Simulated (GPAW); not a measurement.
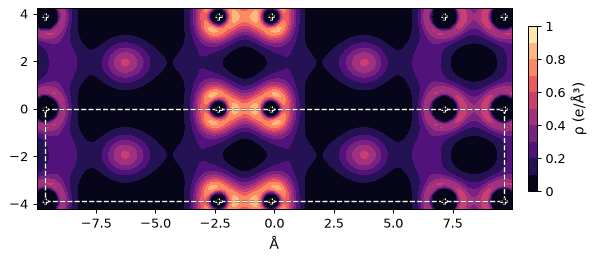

The valence pseudo-density on a plane through atoms (crosses mark nuclei in the plane).

All numbers below come from Kohn-Sham DFT of a periodic cell, PBE, GPAW PAW data sets (gpaw-data 1.2.1) in GPAW.

Candidates:
A. GaP, a = 3.89 Å, b = 3.89 Å, c = 19.29 Å, α = 90.00°, β = 90.00°, γ = 120.00°. Space group R-3m; a cell that goes back to a database of computed crystals (as listed there, or changed since), not necessarily the ambient phase.
B. CsBr, a = 7.32 Å, b = 7.32 Å, c = 7.32 Å, α = 90.00°, β = 90.00°, γ = 90.00°. Space group Fm-3m; a cell that goes back to a database of computed crystals (as listed there, or changed since), not necessarily the ambient phase.
C. CaSe, a = 5.91 Å, b = 5.91 Å, c = 5.91 Å, α = 90.00°, β = 90.00°, γ = 90.00°. Space group Fm-3m.

Which candidate gave the map?

Candidate A: GaP on the (11̄0) plane of the conventional cell, which holds Ga and P. P–P (2.21 Å): ρ is about 0.75 e/Å³ halfway. Ga–Ga (2.49 Å): the density is about 0.41 e/Å³ at the midpoint.

Timing: 3 timed runs behind this (PBE single point; inputs of 2 to 4 atoms) needed 17 s to 2.1 min of wall time each, on one thread of Arm Neoverse V1 or Arm Neoverse V2. The hosts were shared, so the times are rough.
